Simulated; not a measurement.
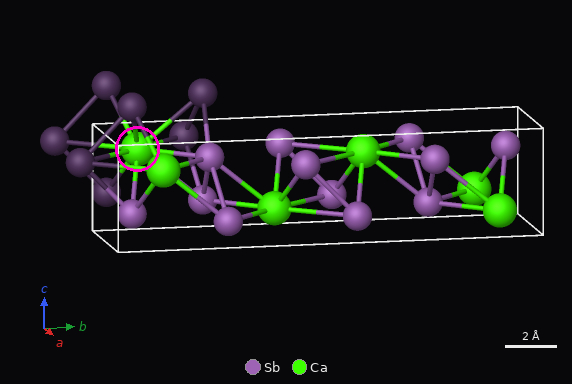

Shown here is a ball-and-stick view of the crystal, taken slightly off an axis. The edges of the drawn cell (a repeat of the simulation cell) are marked. The neighbours of the ringed atom that lie outside the box are added in fainter colours.

The lattice constants are a = 4.670 Å, b = 17.164 Å, c = 4.290 Å, α = 90.00°, β = 90.00°, γ = 89.72°.

The bonds drawn are Ca–Sb up to 4.09 Å, Sb–Sb up to 3.22 Å (cut-off distances).

What is the chemical formula?

Answer. CaSb₂. The cell holds 4 Ca, 8 Sb, counting shared atoms by their share.

Describe the circled atom and its bonds.

Answer. It is a calcium atom, bonded to ten Sb at about 3.3 to 3.7 Å.

Provenance: a structure listed in the Materials Project. Earlier steps of the study may have refined or changed the cell and positions. It went into a calculation with the program.

The PBEsol single point behind this (6 atoms in its input) needed 98 s of wall time on 2 threads of Arm Neoverse V2, with a peak memory of 1.5 GiB. The host was shared, so the time is rough. The program was a development build.
